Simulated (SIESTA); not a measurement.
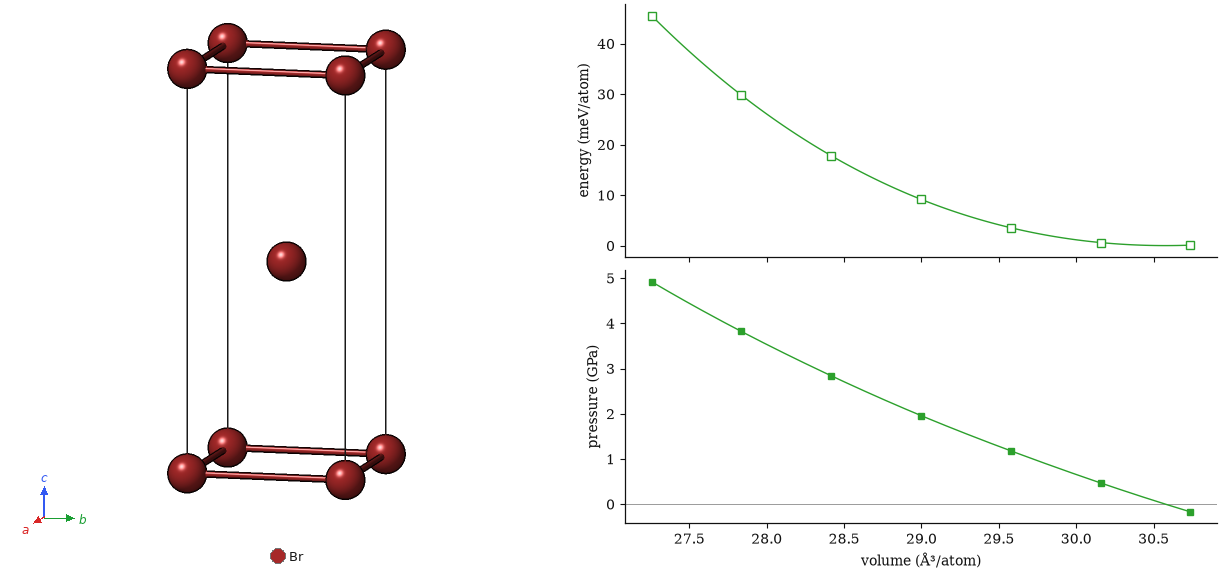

The figure shows the energy and pressure against volume for Br, space group I4/mmm (No. 139). The conventional cell is drawn beside the plot.

Structure:
```xyz
1
Lattice="-1.4235 1.4235 3.5775 1.4235 -1.4235 3.5775 1.4235 1.4235 -3.5775" Properties=species:S:1:pos:R:3 pbc="T T T"
Br    0.0000    0.0000    0.0000
```

Calculation (SIESTA 5.4.2): DFT in numerical atomic orbitals with pseudopotentials, no spin polarisation; energies at scaled volumes of the given cell, shape and fractions fixed, counted from the fit's minimum, third-order Birch-Murnaghan fit. Level: PBE.

```json
{"setting": "k mesh", "value": "13×13×13"}
{"setting": "occupations", "value": "Fermi–Dirac"}
{"setting": "smearing width", "value": "0.05 eV"}
{"setting": "potentials", "value": "PseudoDojo 0.4 standard, converted to PSML, two zetas on semicore shells"}
{"setting": "program settings", "value": "basis DZP, mesh cutoff 500 Ry"}
```

**How stiff is the solid, and where is its volume at rest?**

A third-order Birch–Murnaghan fit gives V0 = 30.58 Å³/atom, B0 = 32.5 GPa and B′ = 4.7.

**How does the pressure vary with volume?**

It falls from 4.92 GPa at volume 27.26 Å³/atom to −0.17 GPa at 30.74 Å³/atom, and changes sign near 30.58 Å³/atom.

Note: mulliken charges mean little with such far-reaching orbitals; the atomic fractions, and in a volume scan the shape, are frozen while scaling, which makes layered, chain and framework solids too stiff.

The computed values:

```json
{"volume (Å³/atom)": "27.26", "energy (meV/atom)": "45.56", "pressure (GPa)": "4.92"}
{"volume (Å³/atom)": "27.84", "energy (meV/atom)": "29.81", "pressure (GPa)": "3.82"}
{"volume (Å³/atom)": "28.42", "energy (meV/atom)": "17.81", "pressure (GPa)": "2.84"}
{"volume (Å³/atom)": "29.00", "energy (meV/atom)": "9.18", "pressure (GPa)": "1.96"}
{"volume (Å³/atom)": "29.58", "energy (meV/atom)": "3.55", "pressure (GPa)": "1.18"}
{"volume (Å³/atom)": "30.16", "energy (meV/atom)": "0.58", "pressure (GPa)": "0.47"}
{"volume (Å³/atom)": "30.74", "energy (meV/atom)": "0.09", "pressure (GPa)": "-0.17"}
```

A run of the PBE equation of state behind this needed 3.2 min of wall time on one thread of Intel Xeon at 2.5 GHz (Skylake/Cascade Lake). The host was shared with other jobs, which can slow a run.
